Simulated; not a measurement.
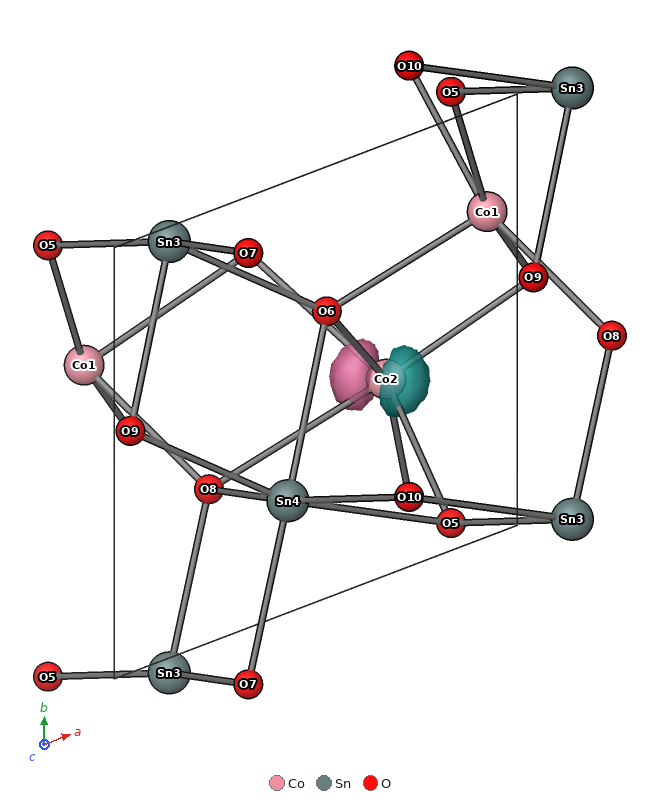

CoSnO₃: one atom of the 10-atom cell (and its periodic copies) was moved a little. Density after less density before, teal at +5 and pink at −5 e/Å³, seen along the c axis; cell a = 5.36 Å, b = 5.36 Å, c = 5.67 Å, α = 61.79°, β = 61.79°, γ = 60.00°. The lobes lie largely inside the PAW sphere, where the density is a smoothed one.

Space group R-3; spin-polarised. It comes out metallic at this level (no Hubbard term), which in such compounds can be an artefact. Net moment 6.0 μB in the 10-atom cell of the calculation; other magnetic orders weren't tried. The cell comes from a database of computed structures, not from a measurement.

Level of theory: DFT PBE, scalar-relativistic, plane waves, PAW.

Which atom moved, and which way?

Co2 moved towards the teal lobe, to the right in the picture. In the run the shift was 0.15 Å along [2 −1 0] in the axes of the cell drawn.

What restoring force does the calculation give for this move?

The force on it changes by 1.08 eV/Å along the move, against it: a stiffness of about 7.2 eV/Å² for this sublattice shift.

Run times: 11 min (moved atom) and 2.2 min (base cell), on 2 threads of Arm Neoverse N1 (shared host).
